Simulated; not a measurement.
# Run report: SrLa2Al2O7, density-of-states calculation (part 2 of 2)

Continued. System: SrLa2Al2O7 (disordered cell, 24 atoms in the cell). Method: DFT PBE, scalar-relativistic, plane waves, PAW, no spin polarisation; cutoff 420 eV, 2×2×2 k-mesh, Gaussian smearing of 0.05 eV. The structure derives from a Materials Project entry. It belongs to a series of runs on one base structure; here: the glass on a finer mesh.

Geometry of the input (Å; fractional positions):
```
7.1412  0.0000  0.0000
0.0000  7.1412  0.0000
0.0000  0.0000  7.1412
Al 0.8991  1.0146  0.7540
Al 0.3215  0.7369  0.5553
Al 0.5882  -0.0027  0.5144
Al 0.9254  0.7580  0.4347
La 0.1423  0.6948  1.0035
La 0.7172  0.4297  0.6241
La 0.2188  0.1197  0.3156
La 0.7977  0.2690  0.1414
O  0.6674  0.4692  0.9406
O  0.1621  0.7556  0.3603
O  -0.0733  0.7685  0.6842
O  0.5544  0.7412  0.4686
O  1.0026  0.2186  0.6531
O  0.8158  0.9738  0.3727
O  0.3335  0.9823  0.6012
O  0.9364  -0.0258  0.9992
O  0.3069  0.5773  0.7415
O  0.1215  0.3601  0.1014
O  0.8416  0.5512  0.3279
O  0.3503  -0.0519  0.0710
O  0.5370  0.2204  0.3887
O  0.6609  1.0852  0.7398
Sr 0.6405  0.7728  0.0989
Sr 0.3034  0.2280  0.8340
```

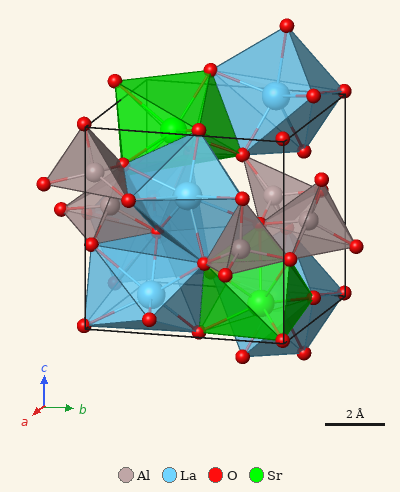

The structure (polyhedral view of the cell of the calculation, seen slightly off an axis; polyhedra are completed across the faces of the cell).

### Output, continued
```
  k-point 0: bands = ["-25.5841", "-25.0472", "-23.1244", "-23.0941", "-22.9195", "-22.8094", "-10.7170", "-10.2459", "-10.1865", "-10.0746", "-9.9027", "-9.6479", "-9.5456", "-9.5097", "-9.3757", "-9.3490", "-9.1063", "-9.0373", "-8.8048", "-8.7030", "-7.6089", "-7.5547", "-7.4037", "-7.1381", "-7.0264", "-6.9269", "-6.8541", "-6.7405", "-6.6364", "-6.4746", "-6.3605", "-6.3260", "-6.2106", "-6.1410", "-5.9668", "-5.4907", "-5.2244", "-5.0320", "2.0840", "2.3880",
      "2.6681", "3.0165", "3.4449", "3.7215", "3.8030", "4.0557", "4.1617", "4.2288", "4.3594", "4.5094", "4.6716", "4.8613", "4.9207", "5.0398", "5.1752", "5.2551", "5.3276", "5.4201", "5.5049", "5.5467", "5.5926", "5.7399", "5.8318", "5.8882", "5.9378", "6.0499", "6.0922", "6.1204", "6.1691", "6.2739", "6.3534", "6.4393", "6.4837", "6.5412", "6.6073", "6.6830", "6.7261", "6.8436", "7.0139", "7.2251",
      "10.6934", "11.2089", "11.4188", "11.5391", "11.5941", "11.6166", "11.6241", "11.6627", "11.6708", "11.7174", "11.7378", "11.7535", "11.7782", "11.8166", "11.8318", "11.8511", "11.8958", "11.9325", "11.9424", "11.9899", "12.0244", "12.0293", "12.0732", "12.0925", "12.1071", "12.1315", "12.1688", "12.2198", "12.2774", "12.3335", "12.3775", "12.4849", "12.6967", "12.7962", "12.8645", "13.0906", "13.2200", "13.4275", "13.5426", "13.7053",
      "13.9003", "14.0717", "14.2311", "14.2828", "14.3905", "14.6081", "14.6430", "15.0092", "15.0744", "15.2273", "15.3719", "15.4845", "15.6762", "15.7562", "15.9087", "15.9885", "16.1165", "16.1813", "16.4760", "16.5076", "16.7953", "16.9423", "17.1527", "17.1814", "17.4500", "17.7235", "17.8346", "17.8908", "18.0438", "18.2468", "18.4872", "18.7450", "18.8450", "19.0235", "19.1885", "19.5364", "19.9176", "20.1603", "20.2823", "20.4220",
      "20.7780", "20.9002", "20.9736", "21.0430", "21.2384", "21.5250", "21.7046", "21.7889", "22.0645", "22.3761", "22.6487", "22.7436", "22.8892", "23.1219", "23.2346", "23.3484", "23.5055", "23.6784", "23.8870", "23.9215", "24.3296", "24.4383", "24.5929", "24.6593", "24.8394", "25.0219", "25.0600", "25.1746", "25.4057", "25.6720", "25.9867", "26.2109", "26.3143", "26.3668", "26.7305", "26.7817", "27.1063", "27.2828", "27.3947", "27.5323",
      "27.5833", "27.7591", "27.9057", "28.0782", "28.1614", "28.3901", "28.4347", "28.6292", "28.8409", "28.8913", "29.0974", "29.2187", "29.4029", "29.5319", "29.7017", "29.8620", "29.9204", "30.0986", "30.2786", "30.4799", "30.5889", "30.6484", "30.8398", "30.9964", "31.2488", "31.3315", "31.3993", "31.4717", "31.5613", "31.7586", "31.9396", "32.0350", "32.1921", "32.3394", "32.4637", "32.6562", "32.7628", "32.8563", "32.9894", "33.0283",
      "33.2324", "33.3644", "33.5920", "33.7274", "33.8369", "33.9569", "34.1287", "34.2492"]
  k-point 1: bands = ["-25.5841", "-25.0469", "-23.1156", "-23.0955", "-22.9239", "-22.8139", "-10.7392", "-10.2501", "-10.1446", "-10.0660", "-9.8661", "-9.6571", "-9.6220", "-9.4090", "-9.3771", "-9.2736", "-9.1220", "-9.0552", "-8.9265", "-8.6595", "-7.5930", "-7.5515", "-7.4576", "-7.1179", "-7.0069", "-6.9501", "-6.8421", "-6.7804", "-6.6719", "-6.5901", "-6.3690", "-6.2328", "-6.1755", "-6.1439", "-5.9514", "-5.5024", "-5.2656", "-4.9743", "2.1733", "2.2859",
      "2.7375", "3.0403", "3.4288", "3.6736", "3.8119", "3.9057", "4.0768", "4.3167", "4.5094", "4.5760", "4.7766", "4.8240", "4.8796", "5.1005", "5.1713", "5.2547", "5.3159", "5.4474", "5.5209", "5.6401", "5.7236", "5.7743", "5.8141", "5.8596", "5.8969", "5.9511", "6.0491", "6.1085", "6.1429", "6.2056", "6.2833", "6.3569", "6.3710", "6.4994", "6.6375", "6.7211", "6.8149", "6.8356", "6.9409", "7.1984",
      "11.2060", "11.3097", "11.4385", "11.5012", "11.5519", "11.6168", "11.6472", "11.6541", "11.6717", "11.6886", "11.7456", "11.7614", "11.7980", "11.8133", "11.8346", "11.8592", "11.8949", "11.9292", "11.9581", "11.9745", "12.0061", "12.0261", "12.0640", "12.0989", "12.1086", "12.1490", "12.2204", "12.2427", "12.2765", "12.3601", "12.4529", "12.5928", "12.6644", "12.7425", "12.7905", "12.9779", "13.1229", "13.3824", "13.5804", "13.7386",
      "13.8049", "13.9498", "14.2545", "14.4092", "14.4432", "14.6593", "14.8740", "14.9334", "15.0477", "15.1650", "15.3561", "15.5383", "15.6141", "15.6641", "15.7348", "15.9203", "16.1605", "16.2331", "16.4335", "16.4699", "16.7411", "16.8811", "16.9325", "16.9918", "17.2579", "17.4446", "17.7460", "17.9228", "18.0874", "18.2632", "18.6161", "18.8310", "18.9424", "19.0720", "19.3516", "19.6731", "19.9298", "19.9933", "20.0321", "20.3789",
      "20.5219", "20.9827", "21.1076", "21.1882", "21.4485", "21.6539", "21.6839", "21.8135", "21.9962", "22.2938", "22.4957", "22.6828", "22.8281", "22.9959", "23.3046", "23.4033", "23.5064", "23.6457", "23.8794", "24.0778", "24.2186", "24.2273", "24.5031", "24.6987", "25.1911", "25.2820", "25.3316", "25.4621", "25.5571", "25.8205", "25.8974", "26.1218", "26.3614", "26.4182", "26.5666", "26.8068", "26.8939", "27.0991", "27.1978", "27.5549",
      "27.6361", "27.7282", "27.8346", "28.0869", "28.2376", "28.4879", "28.5919", "28.6574", "28.9926", "29.0536", "29.1165", "29.1426", "29.4637", "29.6648", "29.7659", "29.9034", "29.9611", "30.2754", "30.3182", "30.4157", "30.6923", "30.7624", "30.9034", "31.0951", "31.2722", "31.3658", "31.5153", "31.6186", "31.7145", "31.7416", "31.8908", "31.9828", "32.0400", "32.2855", "32.5308", "32.6539", "32.7314", "32.8446", "32.9222", "33.0321",
      "33.2979", "33.3374", "33.5017", "33.6035", "33.7701", "33.9186", "33.9871", "34.0208"]
  k-point 2: bands = ["-25.5840", "-25.0471", "-23.1234", "-23.0929", "-22.9231", "-22.8086", "-10.7909", "-10.2382", "-10.1896", "-9.9828", "-9.7509", "-9.6981", "-9.5795", "-9.5666", "-9.4190", "-9.3248", "-9.1140", "-8.9419", "-8.8231", "-8.7713", "-7.5594", "-7.5337", "-7.4443", "-7.1614", "-7.0218", "-6.9501", "-6.8158", "-6.7293", "-6.5951", "-6.5884", "-6.3829", "-6.3241", "-6.2048", "-6.1502", "-5.9654", "-5.5413", "-5.1043", "-5.0644", "2.0730", "2.4151",
      "2.7463", "3.0124", "3.4274", "3.5875", "3.7528", "3.9659", "4.0860", "4.1775", "4.5420", "4.6133", "4.7869", "4.8431", "4.8817", "5.0259", "5.0840", "5.1991", "5.2930", "5.4346", "5.5010", "5.5545", "5.6529", "5.7346", "5.7919", "5.8836", "5.9804", "6.0327", "6.0800", "6.1335", "6.2507", "6.2616", "6.3751", "6.4286", "6.5074", "6.5513", "6.6056", "6.6915", "6.7534", "6.9316", "6.9726", "7.0905",
      "11.1814", "11.2829", "11.4620", "11.4999", "11.5797", "11.6106", "11.6312", "11.6738", "11.6859", "11.7274", "11.7422", "11.7439", "11.7828", "11.8093", "11.8481", "11.8581", "11.8810", "11.9225", "11.9398", "11.9911", "12.0046", "12.0375", "12.0698", "12.1007", "12.1186", "12.1590", "12.2064", "12.2186", "12.2733", "12.3288", "12.4364", "12.5854", "12.6150", "12.8162", "12.9319", "13.1202", "13.1453", "13.2701", "13.3808", "13.7391",
      "13.8643", "14.0100", "14.1387", "14.2507", "14.4321", "14.6454", "14.7774", "14.8234", "15.0073", "15.2464", "15.2953", "15.4669", "15.5632", "15.7682", "15.8199", "16.0622", "16.2130", "16.2271", "16.3323", "16.5233", "16.6410", "16.8589", "16.9902", "17.1661", "17.2053", "17.4559", "17.8097", "17.9745", "18.3451", "18.4314", "18.7034", "18.8639", "19.0363", "19.2376", "19.4429", "19.5998", "19.7215", "19.8843", "19.9613", "20.2642",
      "20.5389", "20.7884", "20.9787", "21.3440", "21.3588", "21.5874", "21.6639", "21.8140", "22.0169", "22.0943", "22.4370", "22.5942", "22.7806", "22.9522", "23.0775", "23.3009", "23.4397", "23.9121", "23.9876", "24.1356", "24.3458", "24.5570", "24.7597", "24.9252", "25.0099", "25.1395", "25.3269", "25.4692", "25.5629", "25.6625", "25.7801", "26.1038", "26.1593", "26.3875", "26.6138", "26.7128", "26.8757", "27.1096", "27.2280", "27.5049",
      "27.5777", "27.7050", "28.0396", "28.1094", "28.2627", "28.4511", "28.4656", "28.6070", "28.8303", "28.9045", "29.0225", "29.1036", "29.4752", "29.4882", "29.7586", "29.8591", "30.0611", "30.1200", "30.2263", "30.4104", "30.5867", "30.7617", "30.7823", "31.0651", "31.2312", "31.4023", "31.5285", "31.6658", "31.7739", "32.0279", "32.1806", "32.2343", "32.4274", "32.5840", "32.6663", "32.7486", "32.8683", "33.0973", "33.1880", "33.2268",
      "33.3720", "33.4401", "33.5150", "33.6200", "33.7919", "33.9115", "33.9888", "34.0536"]
  k-point 7: bands = ["-25.5837", "-25.0468", "-23.1155", "-23.0937", "-22.9203", "-22.8212", "-10.6387", "-10.5793", "-10.1422", "-9.8918", "-9.7432", "-9.6837", "-9.5853", "-9.4651", "-9.3513", "-9.2316", "-9.0494", "-9.0359", "-8.9368", "-8.6980", "-7.6106", "-7.5198", "-7.4889", "-7.2372", "-7.0872", "-6.8885", "-6.8545", "-6.8142", "-6.6876", "-6.5488", "-6.3982", "-6.3331", "-6.2151", "-6.0372", "-5.9660", "-5.5745", "-5.1324", "-4.9326", "2.2159", "2.5295",
      "2.8755", "3.0261", "3.1543", "3.4919", "3.5610", "3.8075", "4.1548", "4.3766", "4.5399", "4.6206", "4.7365", "4.8270", "4.9266", "5.0397", "5.1317", "5.1849", "5.3403", "5.4055", "5.4887", "5.5580", "5.6244", "5.7364", "5.8592", "5.8929", "5.9388", "6.0164", "6.0960", "6.1770", "6.2119", "6.2996", "6.3583", "6.3973", "6.4770", "6.5888", "6.6814", "6.7230", "6.7283", "6.8580", "6.9901", "7.0975",
      "11.3015", "11.4221", "11.4773", "11.5126", "11.5722", "11.6124", "11.6406", "11.6449", "11.6893", "11.7215", "11.7309", "11.7756", "11.7972", "11.8247", "11.8521", "11.8712", "11.8846", "11.9314", "11.9851", "11.9983", "12.0357", "12.0486", "12.0633", "12.0871", "12.1299", "12.1394", "12.2100", "12.2470", "12.2969", "12.3257", "12.4853", "12.6073", "12.7055", "12.8426", "12.9355", "13.0322", "13.2913", "13.4055", "13.5189", "13.7793",
      "13.8396", "14.0113", "14.0894", "14.3040", "14.4085", "14.6172", "14.7312", "14.8690", "14.9607", "15.1653", "15.2550", "15.4023", "15.4685", "15.5454", "15.7552", "15.7593", "16.0737", "16.1692", "16.2548", "16.4993", "16.5634", "16.7838", "16.8145", "17.0709", "17.1141", "17.5582", "17.7577", "17.8883", "18.0716", "18.2280", "18.6101", "18.7449", "18.9970", "19.1224", "19.4014", "19.8159", "19.8689", "20.1024", "20.3366", "20.4993",
      "20.5486", "20.9781", "21.0767", "21.1848", "21.4981", "21.5954", "21.8073", "22.0105", "22.1568", "22.3009", "22.4498", "22.7798", "22.9672", "23.0448", "23.1531", "23.3065", "23.4077", "23.5243", "23.6614", "23.7301", "23.9617", "24.3140", "24.5898", "24.6667", "24.8449", "25.2018", "25.3108", "25.3779", "25.6306", "25.8145", "25.9470", "26.2029", "26.3090", "26.5544", "26.7343", "26.8175", "26.8565", "26.9683", "27.1079", "27.4043",
      "27.5591", "27.7140", "27.7936", "28.1347", "28.2255", "28.4699", "28.5219", "28.7739", "28.9217", "29.0610", "29.2725", "29.3121", "29.4316", "29.5596", "29.7088", "29.9229", "30.0341", "30.2555", "30.4365", "30.5499", "30.7314", "30.7454", "31.1252", "31.2139", "31.2551", "31.3656", "31.5204", "31.6987", "31.7731", "31.8477", "32.0427", "32.2995", "32.3300", "32.4587", "32.5760", "32.6992", "32.8417", "33.0161", "33.1527", "33.2738",
      "33.4093", "33.6157", "33.6569", "33.8588", "34.0001", "34.0617", "34.1774", "34.2678"]
--- Löwdin populations: 24 sites ---
  site symbol       q [e]
     0     Al      1.8709
     1     Al      1.7866
     2     Al      1.8469
     3     Al      1.8511
     4     La      9.9890
     5     La      9.9336
     6     La     10.0251
     7     La     10.0750
     8      O      6.7046
     9      O      6.7811
    10      O      6.8116
    11      O      6.8638
    12      O      6.8587
    13      O      6.8345
    14      O      6.8515
    15      O      6.7857
    16      O      6.8248
    17      O      6.7057
    18      O      6.7407
    19      O      6.8117
    20      O      6.6990
    21      O      6.8559
    22     Sr      8.1647
    23     Sr      8.1911
  spilling = 0.007105 (of n_electrons = 160.000000)
--- Bader charges: 24 sites ---
  site symbol  charge [e]  shift [e]
     0     Al      2.4829     0.0023
     1     Al      2.4988     0.0024
     2     Al      2.5060     0.0018
     3     Al      2.4968     0.0024
     4     La      2.0628     0.0002
     5     La      2.0772     0.0001
     6     La      2.0354     0.0003
     7     La      2.0338     0.0001
     8      O     -1.3373     0.0001
     9      O     -1.6230     0.0010
    10      O     -1.6456     0.0010
    11      O     -1.6344     0.0010
    12      O     -1.5288     0.0007
    13      O     -1.6233     0.0008
    14      O     -1.5875     0.0010
    15      O     -1.5085     0.0006
    16      O     -1.5277     0.0009
    17      O     -1.3524     0.0002
    18      O     -1.4956     0.0008
    19      O     -1.3485     0.0003
    20      O     -1.4814     0.0004
    21      O     -1.6388     0.0011
    22     Sr      1.5628     0.0001
    23     Sr      1.5762     0.0002
  estimated error of the sums over rays = 5.6e-4 e
```

### Results in brief

```csv
quantity,value
outcome,converged
electrons treated,160
free energy,−42220.2775 eV
Fermi energy,8.959 eV
gap on the k-point mesh,3.47 eV
pressure,0.32 GPa
largest force (length of the vector),0.166 eV/Å
hardware,"8 threads of AMD EPYC (Zen 3), 24 GiB of memory available, shared host"
wall time,32 s (CPU time 4.1 min)
peak memory,2.7 GiB
```
